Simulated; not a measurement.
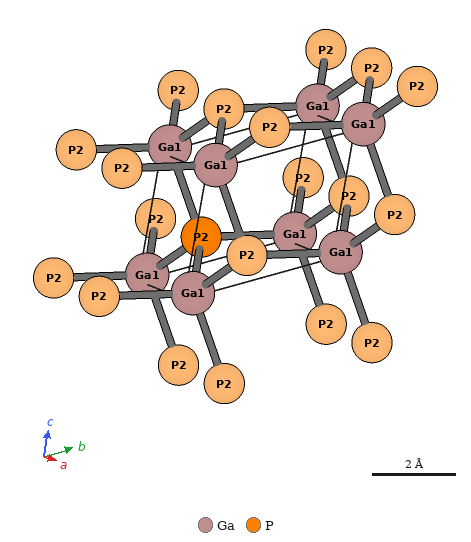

**Figure 1.** The starting structure (ball-and-stick view of the cell of the calculation, seen slightly off an axis; neighbours outside the cell are drawn fainter; atoms are numbered from 1 in the order of the input). Near neighbours in the crystal (not all of them lie inside the picture): Ga has 4 P at 2.35 to 2.36 Å; P has 4 Ga at 2.35 to 2.36 Å.

# GaP: geometry relaxation

- system: GaP (2 atoms in the cell)
- method: DFT PBE+D3(BJ), scalar-relativistic, plane waves, PAW, no spin polarisation

The structure was made by swapping elements on the sites of another compound; it need not be a known phase. It belongs to a series of runs on one base structure; here: B -> Ga, N -> P on all its sites, cell and atoms relaxed. Figures and captions count atoms from 1; the log counts them from 0 in places.

## Input
```yaml
crystal:
  lattice:
    - [1.9285691062, 1.1134598926, 3.1334449257]
    - [-1.9285691062, 1.1134598926, 3.1334449257]
    - [0.0, -2.2269197852, 3.1334449257]
  atoms:
    - { symbol: Ga, position: [1.0409667119, 1.0409667119, 1.0409667119] }
    - { symbol: P, position: [0.2914662881, 0.2914662881, 0.2914662881] }
basis:
  ecutwfc: 420
kpoints:
  mp_grid: { grid: [12, 12, 12] }
hamiltonian:
  xc: pbe
  dispersion: d3bj
scf:
  occupations: { method: gaussian, width: 0.02 }
output:
  forces: true
  stress: true
  eigenvalues: true
relax:
  adjacent_minimum: "off"
  f_tol: 0.01
  max_steps: 60
  cell: { stress_tol: 0.1 }
```

Machine: 1 thread of AMD EPYC (Zen 5), 32 GiB of memory available, shared host.

Launched with:
```bash
dft run input.yaml --threads 1 --pin off --max-ram 2560MiB --backend cpu --events-out ev --progress --plain --runs-dir out
```

## Log
```
Engine: dft, x86_64-unknown-linux-gnu
Pseudopotentials: kind: paw
Pseudopotential: Ga, paw, valence charge 13, recommended cutoff 420 eV (normal), Ga.paw
Pseudopotential: P, paw, valence charge 5, recommended cutoff 420 eV (normal), P.paw
Functional definition: PBE
  parameter kappa = 0.804
  parameter beta = 0.06672455060314922
  exchange = pbe_x(kappa = kappa, mu = beta*pi^2/3)
  correlation = pbe_c(beta = beta)
Crystal: 2 atoms, lattice volume = 40.372 Å³
Basis set: ecut = 420 eV, 773 PW (Γ), exchange–correlation on 54×54×54 points (8 copies of the dense FFT grid, shifted against one another)
Bands: 13, of which v1, the nominal top of the filled ones, is band 9 counted from 1 (8 counted from 0)
Symmetry: 6 space group operations
Space group: R3m (ITA 160), of the structure as read, at distance tolerance 3.4e-5 Å
k-points: 189 of 1728 (time reversal used)
Non-local potential: Ga, projectors of the file, l = 0: 2, l = 1: 2, l = 2: 3, l = 3: 1
Non-local potential: P, projectors of the file, l = 0: 2, l = 1: 2, l = 2: 2
PAW form: soft (Blöchl's): semilocal exchange-correlation on the pseudo side does not see the compensation charge
PAW one-centre angular grid: Ga, 590 points (default); XC on 64 Gauss nodes
PAW one-centre angular grid: P, 110 points (default); XC on 64 Gauss nodes
Initial density: superposition of atomic densities (neutral atoms: chi_scale 0, normalization atom), corrected by the library's trained network
Initial wavefunctions: pseudopotential atomic-orbital guess
Functional: x = pbe(κ = 0.804, μ = 0.2195149727645171), c = pbe(β = 0.06672455060314922)
SCF iter   1: F=—  HF=-4540.184237 eV  |F-HF|=—  |Δ(HF+E_count)|=         —  Δρ=1.61e-3  dr2=1.45e-3  ethr=1.77e-3  ⟨swp⟩=6.4  Hψ=16729  notcnv=0
preconditioner: auto → none  [insulator: Δε(μ)=1.549 eV  Ē_g=15.523 eV  σ=0.020 eV  W_gap=1.00  n_scr=14 (ndim 8)  ℏωp=24.8 eV  f_vac=0.013  D(μ)=0.00/eV (n_scr^D=0)  ε∞_Penn≈3.6]
SCF iter   2: F=—  HF=-4540.183312 eV  |F-HF|=—  |Δ(HF+E_count)|=   9.25e-4  Δρ=1.32e-3  dr2=4.70e-4  ethr=8.06e-6  ⟨swp⟩=2.6  Hψ=6593  notcnv=0
SCF iter   3: F=—  HF=-4540.183112 eV  |F-HF|=—  |Δ(HF+E_count)|=   1.99e-4  Δρ=4.25e-4  dr2=5.57e-5  ethr=2.61e-6  ⟨swp⟩=2.0  Hψ=4827  notcnv=0
SCF iter   4: F=—  HF=-4540.183157 eV  |F-HF|=—  |Δ(HF+E_count)|=   4.46e-5  Δρ=1.14e-4  dr2=3.68e-6  ethr=3.09e-7  ⟨swp⟩=2.0  Hψ=4129  notcnv=0
SCF iter   5: F=—  HF=-4540.183158 eV  |F-HF|=—  |Δ(HF+E_count)|=   1.28e-6  Δρ=3.30e-5  dr2=3.98e-7  ethr=2.05e-8  ⟨swp⟩=2.0  Hψ=4155  notcnv=0
SCF iter   6: F=-4540.183159 eV  HF=-4540.183159 eV  |F-HF|=2.53e-8  |Δ(HF+E_count)|=   4.20e-7  Δρ=9.60e-6  dr2=2.33e-8  ethr=5.56e-10  ⟨swp⟩=7.0  Hψ=13081  notcnv=0
SCF 1 converged in 6 iterations: F = -4540.183159 eV  dr2 = 2.33e-8
  greatest PAW one-centre occupation: 0.994 electrons in one spin orbital (limit 2), on the Ga atom at site 0 (counted from 0), in its partial waves of l = 2
relax step   1: F+E_penalty+E_count = -4540.18315855 eV  Δ(F+E_penalty+E_count) = +0.000e0 eV  max|allowed force component| = 5.311e-4 eV/Å  Δτ_max = 0.0000 Å  P = +0.013 GPa  Ω = 40.372 Å³  (6 SCF iters, dr2 threshold 1.00e-7 eV, accepted)
Crystal: 2 atoms, lattice volume = 40.378 Å³
Basis set: ecut = 420 eV, 749 PW (Γ), exchange–correlation on 54×54×54 points (8 copies of the dense FFT grid, shifted against one another)
Initial density: handed on by an earlier stage of this run
Initial wavefunctions: those handed on with the density
iter 1 solved again at ethr=2.30e-7 eV; its pass at ethr=3.10e-3 eV (dr2=4.13e-5 eV) is discarded
SCF iter   1: F=—  HF=-4540.183449 eV  |F-HF|=—  |Δ(HF+E_count)|=         —  Δρ=4.63e-4  dr2=6.25e-5  ethr=2.30e-7  ⟨swp⟩=3.0  Hψ=18181  notcnv=0
preconditioner: auto → none  [insulator: Δε(μ)=1.588 eV  Ē_g=15.516 eV  σ=0.020 eV  W_gap=1.00  n_scr=14 (ndim 8)  ℏωp=24.8 eV  f_vac=0.008  D(μ)=0.00/eV (n_scr^D=0)  ε∞_Penn≈3.6]
SCF iter   2: F=—  HF=-4540.183431 eV  |F-HF|=—  |Δ(HF+E_count)|=   1.85e-5  Δρ=2.06e-4  dr2=7.06e-6  ethr=2.30e-7  ⟨swp⟩=2.0  Hψ=3353  notcnv=0
SCF iter   3: F=—  HF=-4540.183430 eV  |F-HF|=—  |Δ(HF+E_count)|=   9.07e-7  Δρ=3.92e-5  dr2=2.19e-7  ethr=3.92e-8  ⟨swp⟩=2.4  Hψ=3357  notcnv=0
SCF iter   4: F=-4540.183430 eV  HF=-4540.183430 eV  |F-HF|=3.07e-8  |Δ(HF+E_count)|=   6.87e-8  Δρ=9.40e-6  dr2=2.19e-8  ethr=1.11e-9  ⟨swp⟩=6.2  Hψ=12311  notcnv=0
SCF 2 converged in 4 iterations: F = -4540.183430 eV  dr2 = 2.19e-8
relax step   2: F+E_penalty+E_count = -4540.18342977 eV  Δ(F+E_penalty+E_count) = -2.712e-4 eV  max|allowed force component| = 1.662e-2 eV/Å  Δτ_max = 0.0034 Å  P = +0.002 GPa  Ω = 40.378 Å³  energy of the carried Pulay correction = -1.580e-6 eV  (4 SCF iters, dr2 threshold 2.00e-7 eV, accepted)
iter 1 solved again at ethr=6.85e-9 eV; its pass at ethr=3.10e-3 eV (dr2=1.23e-6 eV) is discarded
SCF iter   1: F=—  HF=-4540.183446 eV  |F-HF|=—  |Δ(HF+E_count)|=         —  Δρ=8.77e-5  dr2=1.45e-6  ethr=6.85e-9  ⟨swp⟩=3.0  Hψ=17474  notcnv=0
preconditioner: auto → none  [insulator: Δε(μ)=1.589 eV  Ē_g=15.516 eV  σ=0.020 eV  W_gap=1.00  n_scr=14 (ndim 8)  ℏωp=24.8 eV  f_vac=0.008  D(μ)=0.00/eV (n_scr^D=0)  ε∞_Penn≈3.6]
SCF iter   2: F=—  HF=-4540.183446 eV  |F-HF|=—  |Δ(HF+E_count)|=   4.17e-7  Δρ=4.01e-5  dr2=2.51e-7  ethr=6.85e-9  ⟨swp⟩=2.2  Hψ=3357  notcnv=0
SCF iter   3: F=—  HF=-4540.183446 eV  |F-HF|=—  |Δ(HF+E_count)|=   9.44e-9  Δρ=8.85e-6  dr2=2.29e-8  ethr=1.40e-9  ⟨swp⟩=2.6  Hψ=4039  notcnv=0
SCF iter   4: F=-4540.183446 eV  HF=-4540.183446 eV  |F-HF|=4.29e-10  |Δ(HF+E_count)|=   1.59e-8  Δρ=2.28e-6  dr2=9.42e-10  ethr=9.59e-11  ⟨swp⟩=6.0  Hψ=11934  notcnv=0
SCF 3 converged in 4 iterations: F = -4540.183446 eV  dr2 = 9.42e-10
relax step   3: F+E_penalty+E_count = -4540.18344555 eV  Δ(F+E_penalty+E_count) = -1.578e-5 eV  max|allowed force component| = 5.509e-3 eV/Å  Δτ_max = 0.0008 Å  P = +0.001 GPa  Ω = 40.378 Å³  energy of the carried Pulay correction = -1.679e-6 eV  (4 SCF iters, dr2 threshold 1.73e-8 eV, accepted)
Initial wavefunctions: pseudopotential atomic-orbital guess (no wavefunctions were taken with the density)
iter 1 solved again at ethr=1.30e-6 eV; its pass at ethr=3.10e-3 eV (dr2=2.34e-4 eV) is discarded
SCF iter   1: F=—  HF=-4540.183329 eV  |F-HF|=—  |Δ(HF+E_count)|=         —  Δρ=1.23e-4  dr2=1.28e-7  ethr=1.30e-6  ⟨swp⟩=3.0  Hψ=22388  notcnv=0
eigensolver tolerance schedule: the retry pair's looser diagonalisation over-reported the residual by 1827.46 of it (diagonalisation noise at 3.30 of the residual, at the tolerance the schedule requests for it); recorded, not acted on — ethr = c·dr2/N_el stays at c = 1.0e-1
SCF iter   2: F=—  HF=-4540.183420 eV  |F-HF|=—  |Δ(HF+E_count)|=   9.09e-5  Δρ=6.17e-5  dr2=3.21e-8  ethr=7.12e-10  ⟨swp⟩=2.7  Hψ=4437  notcnv=0
SCF iter   3: F=—  HF=-4540.183450 eV  |F-HF|=—  |Δ(HF+E_count)|=   3.05e-5  Δρ=1.86e-6  dr2=1.14e-9  ethr=1.78e-10  ⟨swp⟩=2.2  Hψ=3608  notcnv=0
SCF iter   4: F=-4540.183450 eV  HF=-4540.183450 eV  |F-HF|=2.43e-10  |Δ(HF+E_count)|=   1.99e-9  Δρ=2.88e-7  dr2=9.59e-12  ethr=1.00e-12  ⟨swp⟩=4.6  Hψ=13105  notcnv=0
SCF 4 converged in 4 iterations: F = -4540.183450 eV  dr2 = 9.59e-12
relax step   4: F+E_penalty+E_count = -4540.18345026 eV  Δ(F+E_penalty+E_count) = -4.710e-6 eV  max|allowed force component| = 5.511e-3 eV/Å  Δτ_max = 0.0000 Å  P = +0.001 GPa  Ω = 40.378 Å³  stress off target by 2.88e-2 GPa  SCF on the basis re-selected at this cell (its energy is not comparable with the rows above)  (4 SCF iters)
```

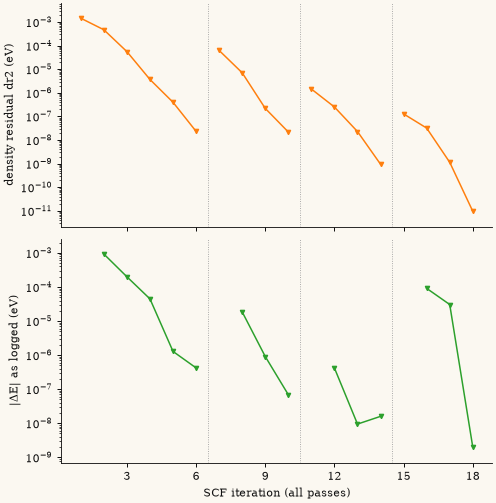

**Figure 2.** Convergence of the self-consistent field: density residual dr2 and size of the energy change against the SCF iteration. The dotted lines part the SCF passes of the relaxation: geometry steps, rejected trials and re-solves on a re-selected basis. The passes take 6, 4, 4 and 4 iterations.

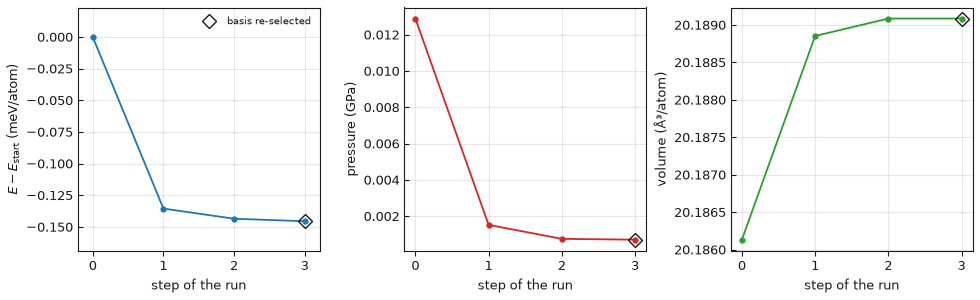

**Figure 3.** Progress of the relaxation, step by step (the first geometry is step 0 here and step 1 in the log). The energy falls by 0.1 meV per atom in 2 geometry steps. Largest force component: 0.00053 eV/Å at the start, 0.0055 eV/Å at the end. The pressure goes from 0.01 to 0.00 GPa. The atoms keep their places relative to the cell (all moves are under 0.005 Å). A last SCF at the same geometry on a re-selected plane-wave basis shifts the energy by next to nothing (0.0 meV per atom).

```
basis re-selected at this cell: Δ(F+E_penalty+E_count) = -4.710e-6 eV, ΔP = -0.000 GPa vs the last step (what re-selecting the basis moved, of the pressure what is left beyond the Pulay correction that the steps carried, after the strain that the cell walked since its last selection, with what the two solves' SCF thresholds leave and, on support functions, any second-order correction that the steps lacked; it is no measure of the basis error at this ecutwfc). This SCF's stress stands 2.88e-2 GPa from its target on what of the cell is left free (relax.cell.stress_tol is 1.00e-1 GPa) and its largest allowed force component is 5.51e-3 eV/Å (relax.f_tol is 1.00e-2 eV/Å): within both
SCF converged after 4 iterations
Free energy (F): -4540.183450 eV
Harris-Foulkes:  -4540.183450 eV  (|F-HF|=2.43e-10)
Internal energy: -4540.183450 eV  (E = F + TS)
E sigma→0 (E₀):  -4540.183450 eV
Fermi energy:    7.911638 eV
--- Per-component energies (eV) ---
  E_band       = -57.755540
  E_kinetic    = 186.383611
  E_local      = -2198.725052  (includes V_loc(G=0)·N_el)
  E_nonlocal   = 458.821845
  E_hartree    = 1016.879221
  E_xc         = -130.829243
  E_vxc        = -119.094212  (∫ρ·V_xc dr)
  E_paw        = -2558.322677  (= ΣΔE_a)
  E_vpaw       = -418.899960  (= ΣTr[D̂ρ^β])
  E_aug_tail   = -0.000108  (compensation charges beyond the density's cutoff)
  E_ewald      = -1313.756155
  E_disp       = -0.634891  (pairwise vdW)
  E_smearing   = -0.000000  (= −TS)
  E_closure    = 0.000000  (closes the sum)
  Σ components = -4540.183450   (vs F -4540.183450, Δ=0.00e0)
--- Forces (eV/Å), atoms counted from 1 ---
  atom   1  Ga     0.00000000     0.00000000    -0.00551071
  atom   2  P     -0.00000000    -0.00000000     0.00551149
  max |Σ_I F_I| component: 7.79e-7 eV/Å
--- Stress (GPa, compression-positive) ---
       -0.013351       0.000000       0.000000
        0.000000      -0.013351      -0.000000
       -0.000000      -0.000000       0.028822
  P = ⅓ Tr σ = 0.0007 GPa (0.007 kbar)
--- Band table (eV; the first three rows and the last of 189) ---
  k-point 0: bands = ["-7.4170", "-7.4169", "-7.4169", "-7.3164", "-7.3164", "-5.3946", "7.1152", "7.1173", "7.1173", "8.9663", "11.0011", "11.0011", "11.0038"]
  k-point 1: bands = ["-7.4235", "-7.4148", "-7.4147", "-7.3165", "-7.3165", "-5.3036", "6.2179", "7.0047", "7.0066", "9.4533", "11.1710", "11.1735", "11.2044"]
  k-point 2: bands = ["-7.4405", "-7.4091", "-7.4090", "-7.3163", "-7.3163", "-5.0371", "4.7290", "6.7433", "6.7452", "9.5434", "11.5501", "11.5530", "12.1523"]
  k-point 188: bands = ["-7.5005", "-7.3918", "-7.3918", "-7.3089", "-7.3089", "-3.3188", "0.4681", "5.9945", "5.9945", "8.7987", "11.8313", "11.8313", "15.4029"]
--- Relaxed structure (3 steps of the walk, 3 accepted, 1 SCFs on fresh bases) ---
  F+E_penalty+E_count = -4540.18345026 eV   max|allowed force component| = 5.511e-3 eV/Å   (the final SCF, on the basis selected at the relaxed cell)
  cell:  # Å, volume = 40.3782 Å³
    - [1.9254707529842925, 1.1116710575522326, 3.1439965145475464]
    - [-1.9254707529842925, 1.1116710575522326, 3.1439965145475464]
    - [3.857576672719639e-34, -2.2233421151044657, 3.1439965145475464]
  atoms:
    - { symbol: Ga, position: [1.0412409113572192, 1.0412409113572192, 1.0412409113572192] }
    - { symbol: P, position: [0.29119208864278084, 0.29119208864278084, 0.2911920886427808] }
```

## Trajectory as extended XYZ (Å, eV, eV/Å), 4 frames, from step=1 to step=4
```
2
Lattice="1.9286 1.1135 3.1334 -1.9286 1.1135 3.1334 0.0000 -2.2269 3.1334" Properties=species:S:1:pos:R:3:forces:R:3 step=1 energy=-4540.18316 pressure_GPa=0.01
Ga    0.0000    0.0000    9.7854    0.0000   0.0000   0.0005
P     0.0000    0.0000    2.7399    0.0000   0.0000  -0.0005
2
Lattice="1.9250 1.1114 3.1454 -1.9250 1.1114 3.1454 0.0000 -2.2228 3.1454" Properties=species:S:1:pos:R:3:forces:R:3 step=2 energy=-4540.18343 pressure_GPa=0.00
Ga    0.0000    0.0000    9.8262    0.0000   0.0000  -0.0166
P     0.0000    0.0000    2.7469    0.0000   0.0000   0.0166
2
Lattice="1.9255 1.1117 3.1440 -1.9255 1.1117 3.1440 0.0000 -2.2233 3.1440" Properties=species:S:1:pos:R:3:forces:R:3 step=3 energy=-4540.18345 pressure_GPa=0.00
Ga    0.0000    0.0000    9.8210    0.0000   0.0000  -0.0055
P     0.0000    0.0000    2.7465    0.0000   0.0000   0.0055
2
Lattice="1.9255 1.1117 3.1440 -1.9255 1.1117 3.1440 0.0000 -2.2233 3.1440" Properties=species:S:1:pos:R:3:forces:R:3 step=4 energy=-4540.18345 pressure_GPa=0.00
Ga    0.0000    0.0000    9.8210    0.0000   0.0000  -0.0055
P     0.0000    0.0000    2.7465    0.0000   0.0000   0.0055
```

## Summary

```csv
quantity,value
outcome,converged
space group (tolerance 0.01 Å),R3m (160) → F-43m (216)
electrons treated,18
free energy,−4540.1835 eV
Fermi energy,7.912 eV
gap on the k-point mesh,1.59 eV
pressure,0.00 GPa
final volume,40.38 Å³
largest force (length of the vector) at the end,0.006 eV/Å
final cell,"a = 3.851 Å, b = 3.851 Å, c = 3.851 Å, α = 60.00°, β = 60.00°, γ = 60.00°"
wall time,16 s
peak memory,0.49 GiB
```
